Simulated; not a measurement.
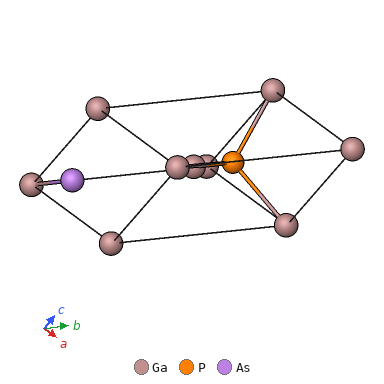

System: Ga₂AsP, space group R3m (No. 160). The picture shows the cell.

Starting cell:
```yaml
crystal:
  lattice:
    - [1.96102, 1.13220, 6.40922]
    - [-1.96102, 1.13220, 6.40922]
    - [0.00000, -2.26439, 6.40922]
  atoms:
    - { symbol: Ga, position: [0.99751, 0.99751, 0.99751] }
    - { symbol: Ga, position: [0.50258, 0.50258, 0.50258] }
    - { symbol: P, position: [0.62511, 0.62511, 0.62511] }
    - { symbol: As, position: [0.12480, 0.12480, 0.12480] }
```

Calculation: harmonic phonon frequencies at the irreducible points of a q mesh with atoms at rest in the given cell, q in fractions of the reciprocal cell vectors, no long-range term at q = 0, imaginary frequencies are negative, the first points where there are many; plane waves with PAW datasets. Level: PBEsol, no spin polarisation.

wave cutoff 420 eV; k mesh 12×12×12; occupations fixed; pressure 0 GPa; phonon method linear response; q mesh 3×3×3.

What does the calculation give for the phonon frequencies at several wave vectors (in fractions of the reciprocal vectors of the given cell)?

No frequency is imaginary, so the structure is stable to these displacements at the wave vectors computed. The highest mode among the wave vectors computed lies at 368.8 cm⁻¹, at (0.33 0.33 0.33) (at the zone centre itself the field of polar modes is left out).

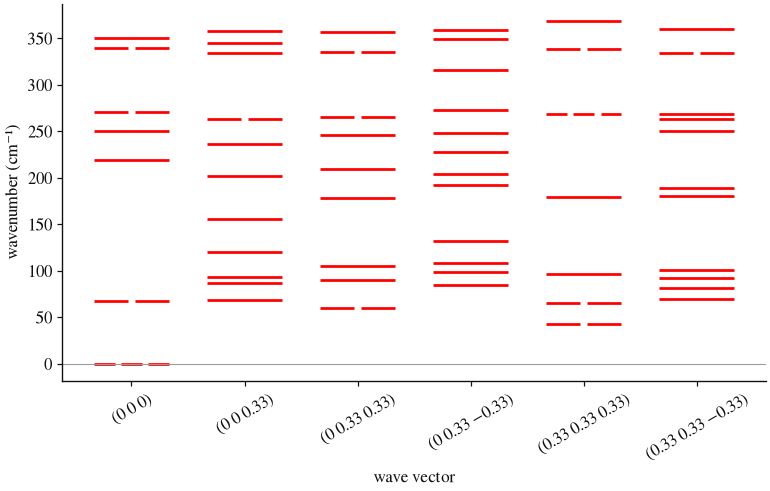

Imaginary frequencies are drawn as negative.

Caveats: response not fully shown to be converged on the k mesh; phonon interpolation lacks quadrupole term.

Run time: the PBEsol phonon run behind this took 37 min of wall time on 4 threads of AMD EPYC 9R45 (Zen 5), with a peak memory of 7.8 GiB. Command: `dft run input.yaml --threads 4 --pin off --max-ram 12288MiB --backend cpu --events-out ev --progress --plain --runs-dir out`. The host was shared with other jobs. The program was a development build.
